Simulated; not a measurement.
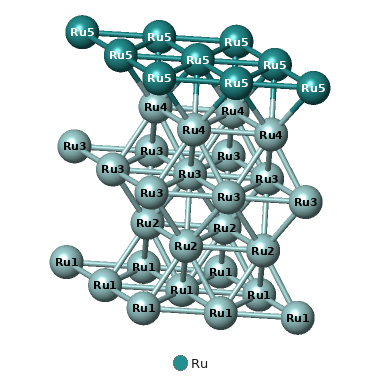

The system is Cl on a Ru(001) slab cut from the P6_3/mmc phase, its upper half relaxed before the scan (5 atoms of substrate and one adsorbate in a 1 × 1 cell); the picture shows it without the atoms that are moved over the map. Cl is moved over the surface cell; relaxed at each place: the height of the adsorbate's atoms; substrate rigid; the origin of the map has the adsorbate above Ru5. Places are given modulo a cell vector. The map is drawn in real space over the plane of the surface. The scan uses a 6 × 6 grid; 10 points were computed and 26 follow by symmetry. Energies are in eV, from the lowest grid point. With one adsorbate in each 1 × 1 cell, its nearest image is 2.7 Å away, so neighbouring adsorbates interact. These are results of DFT PBE, scalar-relativistic, plane waves, PAW, not measurements. Settings: cutoff 420 eV, k-mesh 12×12×1, gaussian smearing 0.1 eV, no spin polarisation.

Range: position of Cl6 along the first surface vector from 0.000 to 0.833; position of Cl6 along the second surface vector from 0.000 to 0.833.

### Predict the map.

The lowest grid point is at the top site over a surface Ru atom, (0/6, 0/6) of the cell vectors. There is a further well near a threefold hollow, (2/6, 4/6) of the cell vectors (0.284 eV above the lowest at that grid point). The highest grid point, (3/6, 1/6) of the cell vectors [nearest 1 Ru at 2.45 Å], lies 0.433 eV above the lowest. On the interpolated surface the easiest way out of the lowest well to the well at a threefold hollow, (2/6, 4/6) of the cell vectors passes a barrier of about 0.39 eV. At the lowest point the adsorbate has 1 Ru at 2.27 Å as nearest neighbours, at the highest 1 Ru at 2.45 Å. Its relaxed height above the top atom is 2.27 Å at the lowest and 2.14 Å at the highest point.

```csv
"second ↓, first →",0/6,1/6,2/6,3/6,4/6,5/6
5/6,0.159,0.334,0.375,0.375,0.334,0.159
4/6,0.391,0.375,0.284,0.375,0.391,0.359
3/6,0.400,0.375,0.375,0.400,0.433,0.433
2/6,0.391,0.334,0.391,0.433,0.405,0.433
1/6,0.159,0.159,0.359,0.433,0.433,0.359
0/6,0.000,0.159,0.391,0.400,0.391,0.159
```

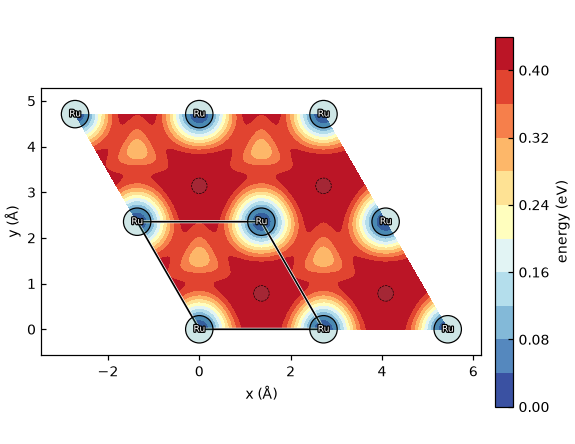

The picture shows filled contours, labelled circles for the atoms of the top layer and small ones for the second layer, the outline of one cell of the 2 × 2 shown. Between grid points the surface is interpolated.

Each point was launched as `dft run input.yaml --threads 2 --pin off --max-ram 6144MiB --backend cpu --events-out ev --progress --plain --runs-dir out`. The whole map (10 points run) took 22 min on 2 threads of Arm Neoverse N1, with other jobs on the host.

PAW datasets: the set soft_1.
